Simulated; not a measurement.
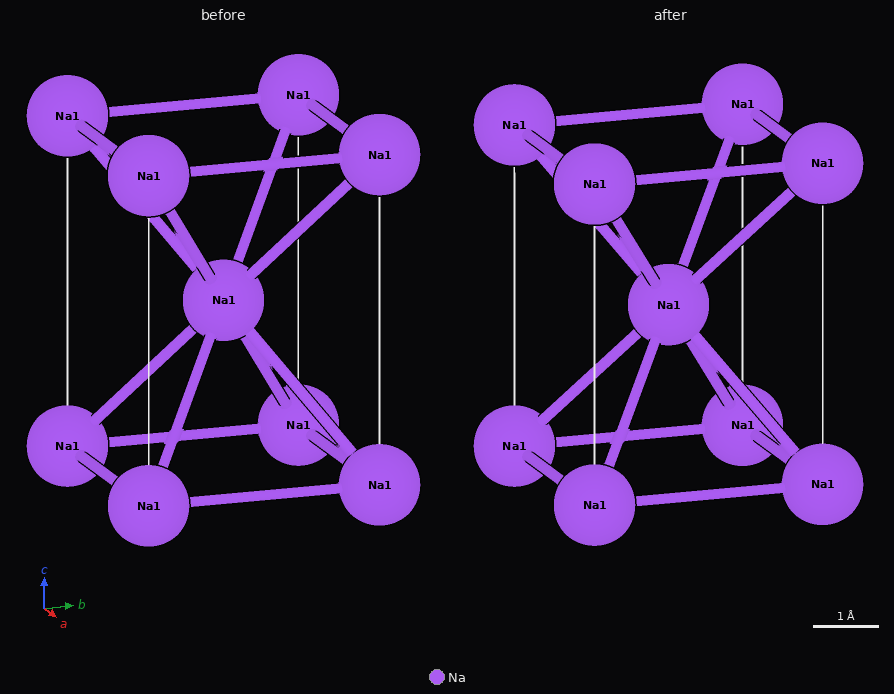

Left: a symmetric starting cell of Na. Right: the same structure after one change, at the same scale. A ball-and-stick model of the conventional cell (2 times the calculation's cell), seen slightly off an axis. Lengths and directions refer to the drawn axes.

Computed with an electronic-structure code, DFT PBEsol, scalar-relativistic, plane waves, PAW. (plane-wave cutoff 420 eV; k-point mesh 16 × 16 × 16; occupations gaussian; smearing width 0.1 eV; no spin polarisation)

Q: What was changed?

A: The cell is strained by −2.8 % along c and −1.3 % across it (volume −5.2 %), the atoms keeping their fractional coordinates. No relaxation follows. The starting cell wasn't computed here and needn't be at equilibrium, so the pressure needn't be due to the change alone.

Q: And its effect?

A: Among the bonded contacts that change: Na–Na 3.753 → 3.678 Å, Na–Na 3.777 → 3.728 Å. The space group stays I4/mmm (No. 139). The pressure is 0.2 GPa (not all of it need come from the change, since the unchanged cell can be under pressure at this level too). All forces vanish by symmetry.

Cost: the PBEsol single point behind this took 8.3 s of wall time on one thread (processor not recorded). The program was a development build.
